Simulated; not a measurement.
**What a change does: single-point calculation on Si**

System: Si (R-3m, 2 atoms in the cell).
Method of run 1: DFT PBE+D3(BJ), scalar-relativistic, plane waves, PAW, no spin polarisation.

The structure derives from a Materials Project entry. Text and figures count atoms from 1; the logs count them from 0 in places.

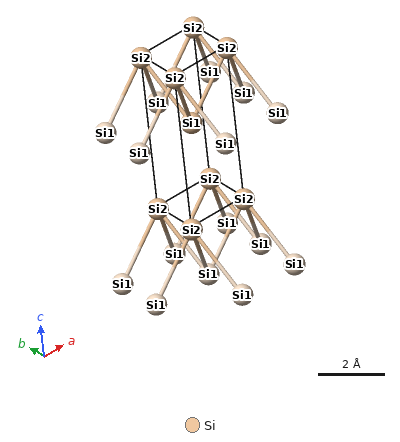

**Figure 1.** The structure as given in the input (ball-and-stick view of the cell of the calculation, seen slightly off an axis; neighbours outside the cell are drawn fainter; atoms are numbered from 1 in the order of the input).

**The input, run 1**
```yaml
crystal:
  lattice:
    - [0.0, -1.9005204428, -1.9005204428]
    - [-1.9005204428, 0.0, -1.9005204428]
    - [1.9005204428, 1.9005204428, -3.8010408856]
  atoms:
    - { symbol: Si, position: [0.4931570897, 0.4931570897, 0.5205055095] }
    - { symbol: Si, position: [0.0068429103, 0.0068429103, -0.0205055095] }
basis:
  ecutwfc: 420
kpoints:
  mp_grid: { grid: [24, 24, 26] }
hamiltonian:
  xc: pbe
  dispersion: d3bj
scf:
  occupations: { method: gaussian, width: 0.15 }
output:
  forces: true
  stress: true
  eigenvalues: true
```

Launched with:
```bash
dft run input.yaml --threads 2 --pin off --max-ram 5120MiB --backend cpu --events-out ev --progress --plain --runs-dir out
```

Hardware: 2 threads of Intel Xeon @ 2.70GHz, 189 GiB of memory available, shared host.

**Output, shortened to warnings, some set-up lines, iterations and results (run 1)**
```
Basis set: ecut = 420 eV, 549 PW (Γ), exchange–correlation on 36×36×64 points (8 copies of the dense FFT grid, shifted against one another)
Symmetry: 4 space group operations
k-points: 3914 of 14976
Initial density: superposition of atomic densities (neutral atoms: chi_scale 0, normalization atom), corrected by the library's trained network
[...]
SCF iter   1: F=—  HF=-1271.355706 eV  |F-HF|=—  |Δ(HF+E_count)|=         —  Δρ=2.33e-3  dr2=1.04e-3  ethr=1.77e-3  ⟨swp⟩=5.1  Hψ=231140  notcnv=0
SCF iter   2: F=—  HF=-1271.355830 eV  |F-HF|=—  |Δ(HF+E_count)|=   1.24e-4  Δρ=1.43e-3  dr2=4.03e-4  ethr=1.30e-5  ⟨swp⟩=1.5  Hψ=65302  notcnv=0
SCF iter   3: F=—  HF=-1271.355851 eV  |F-HF|=—  |Δ(HF+E_count)|=   2.12e-5  Δρ=5.99e-5  dr2=2.66e-7  ethr=5.04e-6  ⟨swp⟩=2.0  Hψ=45470  notcnv=0
SCF iter   4: F=—  HF=-1271.355844 eV  |F-HF|=—  |Δ(HF+E_count)|=   7.18e-6  Δρ=1.42e-5  dr2=1.66e-7  ethr=3.33e-9  ⟨swp⟩=2.2  Hψ=45071  notcnv=0
SCF iter   5: F=-1271.355844 eV  HF=-1271.355844 eV  |F-HF|=8.06e-8  |Δ(HF+E_count)|=   1.86e-8  Δρ=9.30e-6  dr2=9.43e-8  ethr=2.08e-9  ⟨swp⟩=2.0  Hψ=40401  notcnv=0
SCF iter   6: F=-1271.355844 eV  HF=-1271.355844 eV  |F-HF|=1.66e-8  |Δ(HF+E_count)|=   2.07e-8  Δρ=4.22e-6  dr2=1.94e-8  ethr=1.18e-9  ⟨swp⟩=3.8  Hψ=119978  notcnv=0
SCF 1 converged in 6 iterations: F = -1271.355844 eV  dr2 = 1.94e-8
SCF converged after 6 iterations
Free energy (F): -1271.355844 eV
Harris-Foulkes:  -1271.355844 eV  (|F-HF|=1.66e-8)
Internal energy: -1271.346099 eV  (E = F + TS)
E sigma→0 (E₀):  -1271.350971 eV
Entropy (-TS):   -0.009745 eV (-4.872 meV/atom)
Fermi energy:    11.459194 eV
--- Per-component energies (eV) ---
  E_band       = 44.207035
  E_kinetic    = 84.764223
  E_local      = 5.977230  (includes V_loc(G=0)·N_el)
  E_nonlocal   = 50.982251
  E_hartree    = 1.768176
  E_xc         = -113.173666
  E_vxc        = -97.163646  (∫ρ·V_xc dr)
  E_paw        = -1024.404641  (= ΣΔE_a)
  E_vpaw       = -3.889664  (= ΣTr[D̂ρ^β])
  E_aug_tail   = 0.000014  (compensation charges beyond the density's cutoff)
  E_ewald      = -276.355138
  E_disp       = -0.904549  (pairwise vdW)
  E_smearing   = -0.009745  (= −TS)
  E_closure    = 0.000000  (closes the sum)
  Σ components = -1271.355844   (vs F -1271.355844, Δ=0.00e0)
--- Forces (eV/Å), atoms counted from 1 ---
  atom   1  Si    -0.54918470    -0.54918470     0.54948306
  atom   2  Si     0.54918470     0.54918470    -0.54948306
  max |Σ_I F_I| component: 1.11e-16 eV/Å
--- Stress (GPa, compression-positive) ---
        1.614023       0.219120      -0.215274
        0.219120       1.614023      -0.215274
       -0.215274      -0.215274       1.556935
  P = ⅓ Tr σ = 1.5950 GPa (15.950 kbar)
```

For run 2 the input was changed thus:
```diff
-    - { symbol: Si, position: [0.4931570897, 0.4931570897, 0.5205055095] }
-    - { symbol: Si, position: [0.0068429103, 0.0068429103, -0.0205055095] }
+    - { symbol: Si, position: [0.4977190299, 0.4977190299, 0.5068351698] }
+    - { symbol: Si, position: [0.0022809701, 0.0022809701, -0.0068351698] }
```

Predict how the results change.

With the same functional and potentials, run 2 lies 38.0 meV per atom lower. The pressure goes from 1.59 to −0.30 GPa. The largest force goes from 0.951 to 0.315 eV/Å. The number of SCF iterations is the same.

**Output, shortened to warnings, some set-up lines, iterations and results (run 2)**
```
Warning: the atoms were moved onto the symmetric positions of the space group found under crystal.symmetry.tolerance 1.0e-5 (fractional; no operation is sought that the atoms, as they stand in a round, miss by more than twice it, and no atom is moved by as much as it), and the run uses the moved positions. Before a round's move an operation carried an atom to 2.08e-5 Å from where it should land, …
Warning: crystal.symmetry: narrowed to the stabiliser of the k-point mesh — unitary ops 12 → 4; excluded 8 operations that carry a point of the 24×24×26 mesh (shift [0, 0, 0]) off the mesh (the run samples exactly the mesh kpoints.mp_grid names, as under crystal.symmetry.detect: false, and its converged state has the mesh's symmetry, not the crystal's; ε∞, the Born charges and the force constants …
Basis set: ecut = 420 eV, 549 PW (Γ), exchange–correlation on 36×36×64 points (8 copies of the dense FFT grid, shifted against one another)
Symmetry: 4 space group operations
k-points: 3914 of 14976
Initial density: superposition of atomic densities (neutral atoms: chi_scale 0, normalization atom), corrected by the library's trained network
[...]
SCF iter   1: F=—  HF=-1271.431706 eV  |F-HF|=—  |Δ(HF+E_count)|=         —  Δρ=2.00e-3  dr2=7.00e-4  ethr=1.77e-3  ⟨swp⟩=5.1  Hψ=228722  notcnv=0
SCF iter   2: F=—  HF=-1271.431785 eV  |F-HF|=—  |Δ(HF+E_count)|=   7.91e-5  Δρ=1.22e-3  dr2=2.73e-4  ethr=8.75e-6  ⟨swp⟩=1.7  Hψ=65816  notcnv=0
SCF iter   3: F=—  HF=-1271.431808 eV  |F-HF|=—  |Δ(HF+E_count)|=   2.28e-5  Δρ=8.11e-5  dr2=4.08e-6  ethr=3.41e-6  ⟨swp⟩=2.0  Hψ=45513  notcnv=0
SCF iter   4: F=—  HF=-1271.431800 eV  |F-HF|=—  |Δ(HF+E_count)|=   7.74e-6  Δρ=4.42e-5  dr2=1.26e-7  ethr=5.09e-8  ⟨swp⟩=2.1  Hψ=39348  notcnv=0
SCF iter   5: F=-1271.431800 eV  HF=-1271.431800 eV  |F-HF|=1.49e-8  |Δ(HF+E_count)|=   4.54e-7  Δρ=9.20e-6  dr2=9.34e-9  ethr=1.57e-9  ⟨swp⟩=2.1  Hψ=45465  notcnv=0
SCF iter   6: F=-1271.431800 eV  HF=-1271.431800 eV  |F-HF|=1.01e-10  |Δ(HF+E_count)|=   1.90e-8  Δρ=8.82e-7  dr2=1.22e-10  ethr=1.17e-10  ⟨swp⟩=2.8  Hψ=115709  notcnv=0
SCF 1 converged in 6 iterations: F = -1271.431800 eV  dr2 = 1.22e-10
SCF converged after 6 iterations
Free energy (F): -1271.431800 eV
Harris-Foulkes:  -1271.431800 eV  (|F-HF|=1.01e-10)
Internal energy: -1271.422155 eV  (E = F + TS)
E sigma→0 (E₀):  -1271.426978 eV
Entropy (-TS):   -0.009646 eV (-4.823 meV/atom)
Fermi energy:    11.493371 eV
--- Per-component energies (eV) ---
  E_band       = 44.577892
  E_kinetic    = 84.311708
  E_local      = 8.662399  (includes V_loc(G=0)·N_el)
  E_nonlocal   = 50.815737
  E_hartree    = 0.807246
  E_xc         = -113.034128
  E_vxc        = -96.983627  (∫ρ·V_xc dr)
  E_paw        = -1024.348106  (= ΣΔE_a)
  E_vpaw       = -3.842829  (= ΣTr[D̂ρ^β])
  E_aug_tail   = 0.000014  (compensation charges beyond the density's cutoff)
  E_ewald      = -277.732031
  E_disp       = -0.904994  (pairwise vdW)
  E_smearing   = -0.009646  (= −TS)
  E_closure    = 0.000000  (closes the sum)
  Σ components = -1271.431800   (vs F -1271.431800, Δ=0.00e0)
--- Forces (eV/Å), atoms counted from 1 ---
  atom   1  Si    -0.18185585    -0.18185585     0.18174659
  atom   2  Si     0.18185585     0.18185585    -0.18174659
  max |Σ_I F_I| component: 0.00e0 eV/Å
--- Stress (GPa, compression-positive) ---
       -0.298864      -0.060667       0.081889
       -0.060667      -0.298864       0.081889
        0.081889       0.081889      -0.316386
  P = ⅓ Tr σ = -0.3047 GPa (-3.047 kbar)
```

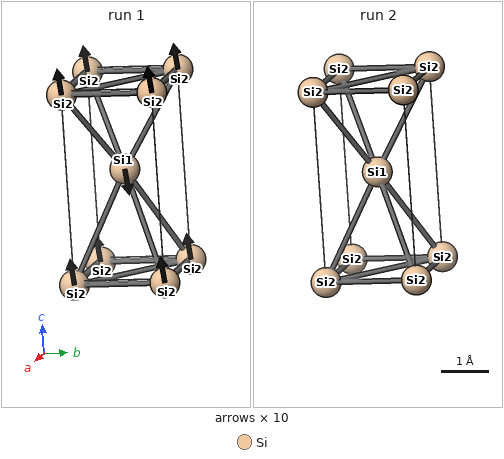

**Figure 2.** The two input geometries at one scale (ball-and-stick view of the cell of the calculation, seen slightly off an axis). The black arrows on the first give the shifts of the atoms relative to the cell, with their mean removed, magnified 10 times. The largest moves, 0.060 Å, are those of Si1 and Si2. (The mean shift of all atoms is removed.) The lattice vectors keep their values. Among the contacts that change: Si1–Si2 2.837 → 2.737 Å.

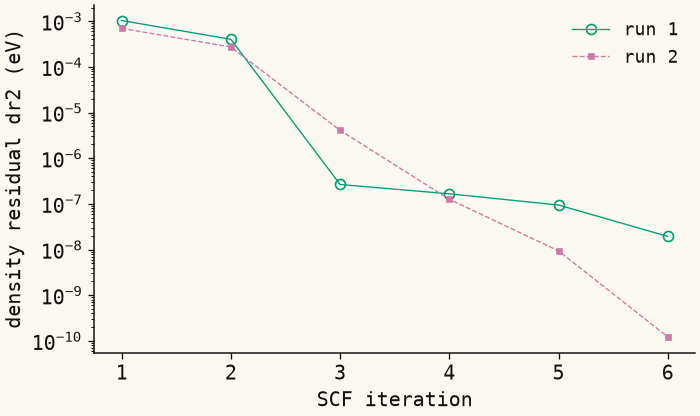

**Figure 3.** Convergence of the two runs: density residual dr2 against the SCF iteration. Run 1 takes 6 iterations in all, and run 2 takes 6.

**The two runs side by side**

```tsv
quantity	run 1	run 2
outcome	converged	converged
free energy per atom (eV)	−635.6779	−635.7159
energy per atom, smearing taken to zero (eV)	−635.6755	−635.7135
gap on the mesh (eV)	0.00	0.00
pressure (GPa)	1.59	−0.30
largest force (eV/Å)	0.951	0.315
SCF iterations	6	6
irreducible k-points	3914	3914
plane waves at Γ	549	549
wall time (shared host)	32 s	32 s
```

For run 2: Warnings: the structure was made exactly symmetric; the k-point mesh lowers the symmetry that the run can use.
